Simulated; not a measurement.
Ni: single-point calculation (part 3 of 3)

Ni (1 atom in the cell); DFT, PBE, plane waves, PAW, Ueff = 6 eV on Ni d; cutoff 420 eV, 13×13×13 k-mesh, Gaussian smearing of 0.15 eV, collinear spins. The structure derives from an entry of the Crystallography Open Database. The run did not end well. The settings are looser than a standard set-up, so the numbers are not reference values.

Geometry of the input (Å; fractional positions):
```
0.1417  1.6817  1.5386
1.8577  0.0994  1.5809
2.0763  1.9425  -0.1192
Ni 0.0000  0.0000  0.0000
```

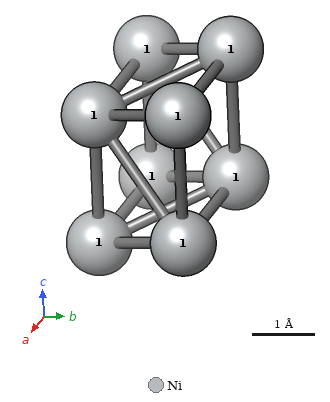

Figure 1. The structure (ball-and-stick view of the cell of the calculation, set on other vectors, seen at an oblique angle; atoms are numbered from 1 in the order of the input).

What the program printed, continued
```
SCF iter   1: F=—  HF=-5837.129078 eV  |F-HF|=—  |Δ(HF+E_count)|=         —  Δρ=1.83e-2 (↑6.17e-3 ↓1.83e-2)  dr2=2.48e-2  dr2_m=6.17e-3  M=0.889 μB ∫|m|=0.959 μB  β_m=0.30  ethr=1.37e-4  ⟨swp⟩=1.0  Hψ=173607  notcnv=0
preconditioner: auto → none  [metal: Δε(μ)=0.001 eV  Ē_g=18.946 eV  σ=0.150 eV  W_gap=0.01  n_scr=2 (ndim 8)  ℏωp=35.9 eV  f_vac=0.000  D(μ)=0.36/eV (n_scr^D=0)]
SCF iter   2: F=—  HF=-5837.131524 eV  |F-HF|=—  |Δ(HF+E_count)|=   2.45e-3  Δρ=9.86e-3 (↑6.01e-3 ↓9.86e-3)  dr2=2.03e-3  dr2_m=4.16e-3  M=0.894 μB ∫|m|=0.961 μB  β_m=0.37  ethr=1.37e-4  ⟨swp⟩=2.1  Hψ=52442  notcnv=0
SCF iter   3: F=—  HF=-5837.138191 eV  |F-HF|=—  |Δ(HF+E_count)|=   6.67e-3  Δρ=8.84e-3 (↑3.04e-3 ↓8.84e-3)  dr2=1.25e-3  dr2_m=2.91e-3  M=0.905 μB ∫|m|=0.968 μB  β_m=0.27  ethr=1.13e-5  ⟨swp⟩=2.6  Hψ=48110  notcnv=0
SCF iter   4: F=—  HF=-5837.147170 eV  |F-HF|=—  |Δ(HF+E_count)|=   8.98e-3  Δρ=5.07e-3 (↑2.08e-3 ↓5.07e-3)  dr2=3.40e-4  dr2_m=1.00e-3  M=0.919 μB ∫|m|=0.977 μB  β_m=0.84  ethr=6.95e-6  ⟨swp⟩=2.3  Hψ=47861  notcnv=0
SCF iter   5: F=—  HF=-5837.153661 eV  |F-HF|=—  |Δ(HF+E_count)|=   6.49e-3  Δρ=2.87e-3 (↑5.69e-4 ↓2.87e-3)  dr2=1.48e-4  dr2_m=2.36e-4  M=0.931 μB ∫|m|=0.983 μB  β_m=0.92  ethr=1.89e-6  ⟨swp⟩=2.0  Hψ=51224  notcnv=0
SCF iter   6: F=—  HF=-5837.157663 eV  |F-HF|=—  |Δ(HF+E_count)|=   4.00e-3  Δρ=2.41e-3 (↑2.38e-4 ↓2.41e-3)  dr2=9.35e-5  dr2_m=1.67e-4  M=0.933 μB ∫|m|=0.983 μB  β_m=0.51  ethr=8.20e-7  ⟨swp⟩=2.0  Hψ=53493  notcnv=0
SCF iter   7: F=—  HF=-5837.161295 eV  |F-HF|=—  |Δ(HF+E_count)|=   3.63e-3  Δρ=2.27e-3 (↑2.76e-4 ↓2.27e-3)  dr2=8.77e-5  dr2_m=1.48e-4  M=0.931 μB ∫|m|=0.982 μB  β_m=0.66  ethr=5.20e-7  ⟨swp⟩=2.0  Hψ=55239  notcnv=0
SCF iter   8: F=—  HF=-5837.165189 eV  |F-HF|=—  |Δ(HF+E_count)|=   3.89e-3  Δρ=2.04e-3 (↑2.97e-4 ↓2.04e-3)  dr2=6.64e-5  dr2_m=1.19e-4  M=0.932 μB ∫|m|=0.982 μB  β_m=0.57  ethr=4.87e-7  ⟨swp⟩=2.1  Hψ=54561  notcnv=0  defer=7
SCF iter   9: F=—  HF=-5837.161555 eV  |F-HF|=—  |Δ(HF+E_count)|=   3.63e-3  Δρ=7.42e-3 (↑1.12e-3 ↓7.42e-3)  dr2=1.18e-3  dr2_m=1.42e-3  M=0.927 μB ∫|m|=0.981 μB  β_m=0.56  ethr=3.69e-7  ⟨swp⟩=2.2  Hψ=56186  notcnv=0  defer=16  recentre
SCF iter  10: F=—  HF=-5837.163799 eV  |F-HF|=—  |Δ(HF+E_count)|=   2.24e-3  Δρ=7.80e-3 (↑1.23e-3 ↓7.80e-3)  dr2=1.19e-3  dr2_m=1.65e-3  M=0.928 μB ∫|m|=0.981 μB  β_m=0.17  ethr=3.69e-7  ⟨swp⟩=2.0  Hψ=54654  notcnv=0  defer=47
SCF iter  11: F=—  HF=-5837.169834 eV  |F-HF|=—  |Δ(HF+E_count)|=   6.03e-3  Δρ=4.66e-3 (↑5.98e-4 ↓4.66e-3)  dr2=3.63e-4  dr2_m=6.16e-4  M=0.930 μB ∫|m|=0.981 μB  β_m=0.17  ethr=3.69e-7  ⟨swp⟩=2.1  Hψ=50561  notcnv=0  defer=65
SCF iter  12: F=—  HF=-5837.173532 eV  |F-HF|=—  |Δ(HF+E_count)|=   3.70e-3  Δρ=3.24e-3 (↑6.43e-4 ↓3.24e-3)  dr2=1.59e-4  dr2_m=3.31e-4  M=0.932 μB ∫|m|=0.982 μB  β_m=0.95  ethr=3.69e-7  ⟨swp⟩=2.0  Hψ=54554  notcnv=0  defer=302
SCF iter  13: F=—  HF=-5837.177829 eV  |F-HF|=—  |Δ(HF+E_count)|=   4.30e-3  Δρ=5.35e-3 (↑1.11e-3 ↓5.35e-3)  dr2=7.81e-4  dr2_m=6.73e-4  M=0.940 μB ∫|m|=0.985 μB  β_m=0.98  ethr=3.69e-7  ⟨swp⟩=3.1  Hψ=78356  notcnv=0  defer=639  recentre
SCF iter  14: F=—  HF=-5837.163036 eV  |F-HF|=—  |Δ(HF+E_count)|=   1.48e-2  Δρ=7.68e-3 (↑1.06e-3 ↓7.68e-3)  dr2=1.51e-3  dr2_m=1.41e-3  M=0.926 μB ∫|m|=0.978 μB  β_m=0.65  ethr=3.69e-7  ⟨swp⟩=3.0  Hψ=89773  notcnv=0  defer=525
SCF iter  15: F=—  HF=-5837.160879 eV  |F-HF|=—  |Δ(HF+E_count)|=   2.16e-3  Δρ=9.28e-3 (↑5.43e-4 ↓9.28e-3)  dr2=1.72e-3  dr2_m=2.14e-3  M=0.923 μB ∫|m|=0.976 μB  β_m=0.19  ethr=3.69e-7  ⟨swp⟩=2.0  Hψ=55761  notcnv=0  defer=149
SCF iter  16: F=—  HF=-5837.169766 eV  |F-HF|=—  |Δ(HF+E_count)|=   8.89e-3  Δρ=5.15e-3 (↑5.41e-4 ↓5.15e-3)  dr2=5.87e-4  dr2_m=6.26e-4  M=0.930 μB ∫|m|=0.980 μB  β_m=0.44  ethr=3.69e-7  ⟨swp⟩=2.6  Hψ=56817  notcnv=0  defer=149
SCF iter  17: F=—  HF=-5837.164387 eV  |F-HF|=—  |Δ(HF+E_count)|=   5.38e-3  Δρ=4.55e-3 (↑3.15e-4 ↓4.55e-3)  dr2=3.69e-4  dr2_m=5.38e-4  M=0.928 μB ∫|m|=0.979 μB  β_m=0.72  ethr=3.69e-7  ⟨swp⟩=2.8  Hψ=63632  notcnv=0  defer=130
SCF iter  18: F=—  HF=-5837.168106 eV  |F-HF|=—  |Δ(HF+E_count)|=   3.72e-3  Δρ=5.06e-3 (↑2.47e-4 ↓5.06e-3)  dr2=5.04e-4  dr2_m=6.46e-4  M=0.929 μB ∫|m|=0.980 μB  β_m=0.13  ethr=3.69e-7  ⟨swp⟩=2.0  Hψ=57888  notcnv=0  defer=144
SCF iter  19: F=—  HF=-5837.171315 eV  |F-HF|=—  |Δ(HF+E_count)|=   3.21e-3  Δρ=4.35e-3 (↑3.86e-4 ↓4.35e-3)  dr2=3.81e-4  dr2_m=4.69e-4  M=0.930 μB ∫|m|=0.980 μB  β_m=0.74  ethr=3.69e-7  ⟨swp⟩=2.0  Hψ=51233  notcnv=0  defer=164
SCF iter  20: F=—  HF=-5837.165697 eV  |F-HF|=—  |Δ(HF+E_count)|=   5.62e-3  Δρ=3.86e-3 (↑1.52e-4 ↓3.86e-3)  dr2=3.01e-4  dr2_m=3.63e-4  M=0.930 μB ∫|m|=0.981 μB  β_m=0.55  ethr=3.69e-7  ⟨swp⟩=2.9  Hψ=60968  notcnv=0  defer=158
SCF iter  21: F=—  HF=-5837.170705 eV  |F-HF|=—  |Δ(HF+E_count)|=   5.01e-3  Δρ=2.09e-3 (↑1.57e-4 ↓2.09e-3)  dr2=7.33e-5  dr2_m=1.14e-4  M=0.932 μB ∫|m|=0.982 μB  β_m=0.93  ethr=3.69e-7  ⟨swp⟩=2.9  Hψ=68558  notcnv=0  defer=218
SCF iter  22: F=—  HF=-5837.174774 eV  |F-HF|=—  |Δ(HF+E_count)|=   4.07e-3  Δρ=1.66e-3 (↑3.33e-4 ↓1.66e-3)  dr2=6.02e-5  dr2_m=7.12e-5  M=0.935 μB ∫|m|=0.983 μB  β_m=0.96  ethr=3.69e-7  ⟨swp⟩=2.1  Hψ=60188  notcnv=0  defer=639
SCF iter  23: F=—  HF=-5837.176576 eV  |F-HF|=—  |Δ(HF+E_count)|=   1.80e-3  Δρ=2.58e-3 (↑3.94e-4 ↓2.58e-3)  dr2=1.47e-4  dr2_m=1.60e-4  M=0.933 μB ∫|m|=0.982 μB  β_m=0.64  ethr=3.34e-7  ⟨swp⟩=2.1  Hψ=51200  notcnv=0  defer=699
SCF iter  24: F=—  HF=-5837.181268 eV  |F-HF|=—  |Δ(HF+E_count)|=   4.69e-3  Δρ=2.88e-3 (↑2.24e-4 ↓2.88e-3)  dr2=1.56e-4  dr2_m=2.09e-4  M=0.935 μB ∫|m|=0.982 μB  β_m=0.36  ethr=3.34e-7  ⟨swp⟩=2.3  Hψ=54253  notcnv=0  defer=835
SCF iter  25: F=—  HF=-5837.185094 eV  |F-HF|=—  |Δ(HF+E_count)|=   3.83e-3  Δρ=3.11e-3 (↑4.28e-4 ↓3.11e-3)  dr2=1.77e-4  dr2_m=2.66e-4  M=0.935 μB ∫|m|=0.982 μB  β_m=1.00  ethr=3.34e-7  ⟨swp⟩=2.1  Hψ=51704  notcnv=0  defer=973
SCF iter  26: F=—  HF=-5837.183572 eV  |F-HF|=—  |Δ(HF+E_count)|=   1.52e-3  Δρ=1.77e-3 (↑6.82e-4 ↓1.77e-3)  dr2=1.46e-4  dr2_m=6.77e-5  M=0.934 μB ∫|m|=0.981 μB  β_m=0.20  ethr=3.34e-7  ⟨swp⟩=2.2  Hψ=54399  notcnv=0  defer=1065
SCF iter  27: F=—  HF=-5837.184549 eV  |F-HF|=—  |Δ(HF+E_count)|=   9.77e-4  Δρ=4.10e-3 (↑4.27e-4 ↓4.10e-3)  dr2=2.81e-4  dr2_m=4.56e-4  M=0.931 μB ∫|m|=0.979 μB  β_m=0.34  ethr=3.34e-7  ⟨swp⟩=2.0  Hψ=55570  notcnv=0  defer=1337  recentre
SCF iter  28: F=—  HF=-5837.175627 eV  |F-HF|=—  |Δ(HF+E_count)|=   8.92e-3  Δρ=5.87e-3 (↑5.25e-4 ↓5.87e-3)  dr2=5.76e-4  dr2_m=9.17e-4  M=0.928 μB ∫|m|=0.978 μB  β_m=0.36  ethr=3.34e-7  ⟨swp⟩=3.0  Hψ=68195  notcnv=0  defer=1347
SCF iter  29: F=—  HF=-5837.181572 eV  |F-HF|=—  |Δ(HF+E_count)|=   5.94e-3  Δρ=2.10e-3 (↑3.20e-4 ↓2.10e-3)  dr2=9.76e-5  dr2_m=1.15e-4  M=0.936 μB ∫|m|=0.982 μB  β_m=0.38  ethr=3.34e-7  ⟨swp⟩=2.3  Hψ=58618  notcnv=0  defer=1354
SCF iter  30: F=—  HF=-5837.186853 eV  |F-HF|=—  |Δ(HF+E_count)|=   5.28e-3  Δρ=1.86e-3 (↑3.09e-4 ↓1.86e-3)  dr2=1.03e-4  dr2_m=8.19e-5  M=0.936 μB ∫|m|=0.982 μB  β_m=1.00  ethr=3.34e-7  ⟨swp⟩=2.9  Hψ=64979  notcnv=0  defer=1414
SCF iter   1: F=—  HF=-5837.054377 eV  |F-HF|=—  |Δ(HF+E_count)|=         —  Δρ=1.82e-2 (↑7.17e-3 ↓1.82e-2)  dr2=7.70e-3  dr2_m=9.94e-3  M=0.820 μB ∫|m|=0.917 μB  ethr=5.56e-6  ⟨swp⟩=3.7  Hψ=329519  notcnv=0
preconditioner: auto → none  [metal: Δε(μ)=0.003 eV  Ē_g=18.972 eV  σ=0.150 eV  W_gap=0.01  n_scr=2 (ndim 8)  ℏωp=35.9 eV  f_vac=0.000  D(μ)=0.47/eV (n_scr^D=0)]
SCF iter   2: F=—  HF=-5837.166835 eV  |F-HF|=—  |Δ(HF+E_count)|=   1.12e-1  Δρ=3.37e-3 (↑2.52e-3 ↓3.37e-3)  dr2=1.15e-3  dr2_m=2.72e-4  M=0.928 μB ∫|m|=0.981 μB  ethr=5.56e-6  ⟨swp⟩=4.9  Hψ=324592  notcnv=0
```

Outcome

```json
{"quantity": "outcome", "value": "stopped at the time limit"}
{"quantity": "space group (tolerance 0.01 Å)", "value": "P-1 (2)"}
{"quantity": "wall time", "value": "4 min"}
{"quantity": "peak memory", "value": "1.2 GiB"}
```

What went wrong

Settings noted for this run: kpoints.mp_grid.grid set to [13, 13, 13] (from [16, 16, 16]); hamiltonian.hubbard set to {"sites": [{"species": "Ni", "l": "d", "u_eff": 6.0}], "double_counting": "fll"}. The run was cut off by its time limit, so the output is incomplete.

Hardware used: one thread of Arm Neoverse V2. The host was shared with other jobs. The program was a development build.
